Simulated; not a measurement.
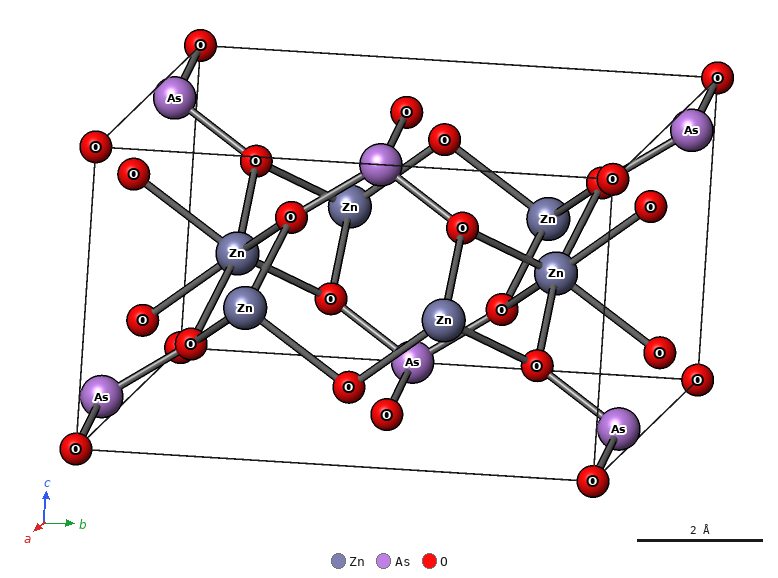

The structure above is drawn in ball-and-stick style and viewed slightly off an axis. The edges of the conventional unit cell are marked.

Cell parameters: a = 6.817 Å, b = 8.568 Å, c = 4.864 Å, α = 90.00°, β = 105.47°, γ = 90.00°.

The composition is Zn₂As₂O₇.

### What lattice type does the structure have?

Base-centred monoclinic.

### What are the neighbours of Zn?

Six O at about 2.0 to 2.4 Å.

### What is the topology of the bonding, in broad terms?

The bonds build a three-dimensional framework.

Provenance: a structure listed in the Materials Project. Earlier steps of the study may have refined or changed the cell and positions. It was the input of a calculation with the program.

Timing: the PBE single point behind this (44 atoms in its input) needed 11 s (wall time) on 4 threads of Intel Xeon Platinum 8259CL (Skylake/Cascade Lake), with a peak memory of 2 GiB. The host was shared with other jobs. The program was a development build.
